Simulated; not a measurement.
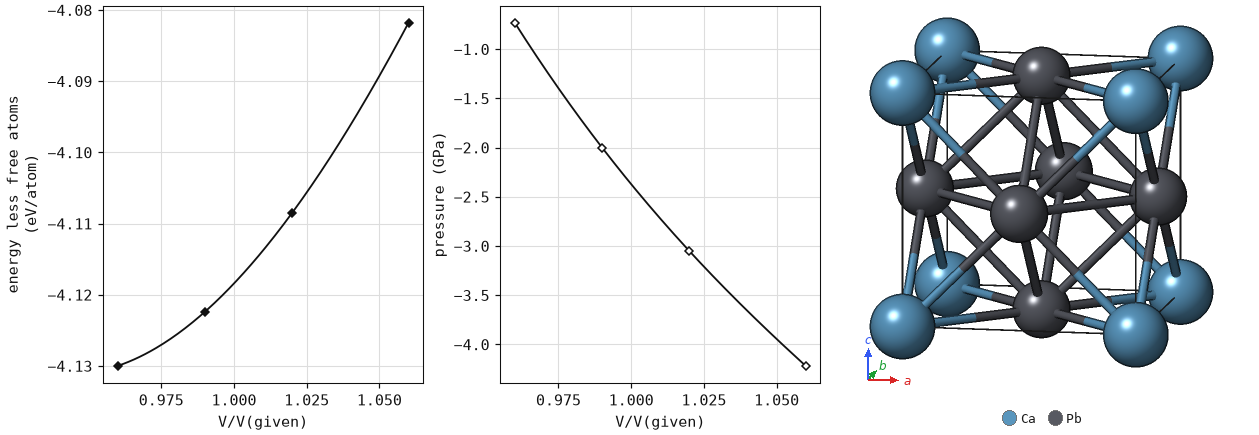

The figure shows the energy less free atoms and pressure against V/V(given) for CaPb₃, space group Pm-3m (No. 221). The conventional cell is drawn beside the plot.

Cell as given: a = 4.891 Å, b = 4.891 Å, c = 4.891 Å, α = 90.00°, β = 90.00°, γ = 90.00°; 4 atoms.

Method: periodic Kohn-Sham DFT of a crystal at fixed atoms, scaled to the stated factor times the given cell; pressure positive in compression, energy less spherical unpolarised free atoms. Level: LDA, no spin-orbit coupling.

method all-electron LAPW; relativity scalar; k mesh 7×7×7; occupations Fermi–Dirac; smearing width 0.03 eV; basis error target 1 (meV/atom); nucleus Gaussian.

V(given) is 29.25 Å³/atom.

How does the energy less free atoms vary with V/V(given)?

Answer. It rises from −4.1300 eV/atom at V/V(given) 0.96 to −4.0818 eV/atom at 1.06.

How does the pressure vary with V/V(given)?

Answer. It falls from −0.733 GPa at V/V(given) 0.96 to −4.219 GPa at 1.06.

Note: no spin-orbit coupling on heavy atoms; the volumes run don't bracket the minimum of the energy, so any equilibrium value is extrapolated.

Run times: 4 timed runs behind this (inputs of 4 atoms) took 51 to 59 s of wall time each, on one thread of Arm Neoverse V1. Launch command: `dft run input.yaml --threads 1 --pin off --max-ram 4096MiB --backend cpu --events-out ev --progress --plain --runs-dir out`. The hosts were shared, and the program was a development build.
